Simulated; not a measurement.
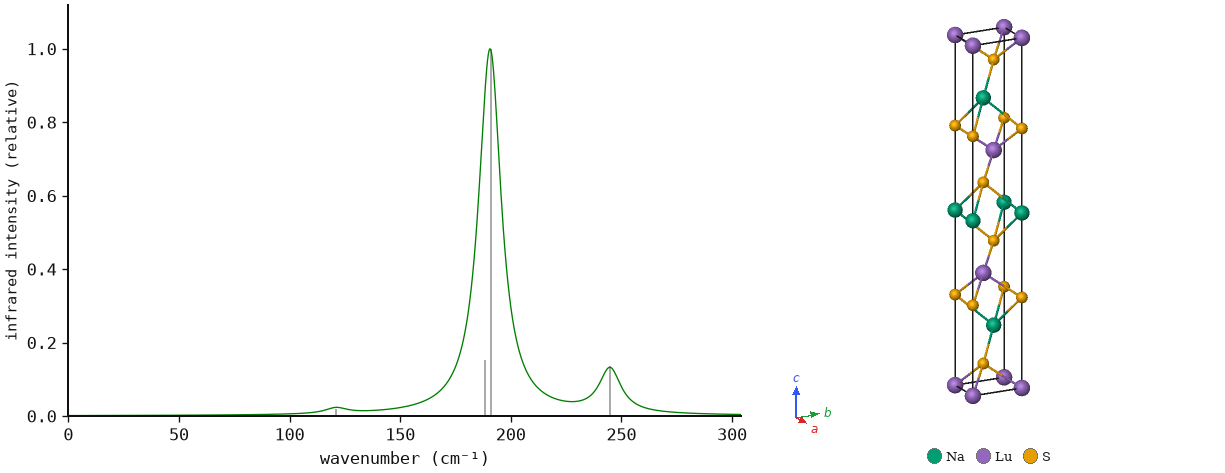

Figure. Infrared spectrum of the zone-centre phonons for NaLuS₂, space group R-3m (No. 166). Lines are broadened by Lorentzians of 12 cm⁻¹ full width; the spectrum is scaled to its strongest line. These are zero-field (TO) frequencies; inactive modes don't show. The conventional cell is drawn beside the plot.

The strongest infrared line is at 190.9 cm⁻¹, followed by 188.3 (15 % of it) and 244.8 (14 % of it).

Method: perturbation theory at the zone centre of a relaxed insulator, optical modes (intensities summed over a level), dielectric tensors and Born charges, a negative frequency is imaginary, spin-unpolarised plane waves. Level: PBEsol.

periodic directions 3; potentials PAW; wave cutoff 420 eV; k mesh 6×6×6.

The given structure:
```xyz
4
Lattice="1.9248 1.1113 6.5847 -1.9248 1.1113 6.5847 0.0000 -2.2226 6.5847" Properties=species:S:1:pos:R:3 pbc="T T T"
Na    0.0000    0.0000    9.8771
Lu    0.0000    0.0000    0.0000
S     0.0000    0.0000    5.1103
S     0.0000    0.0000   14.6438
```

Note: response not fully shown to be converged on the k mesh.

Run time: the PBEsol phonon run behind this took 3.6 min of wall time on 2 threads of AMD EPYC 7R43 (Zen 3). Launch command: `dft run input.yaml --threads 2 --pin off --max-ram 2211MiB --backend cpu --events-out ev --progress --plain --runs-dir out`. The host was shared, so the time is rough. The program was a development build.
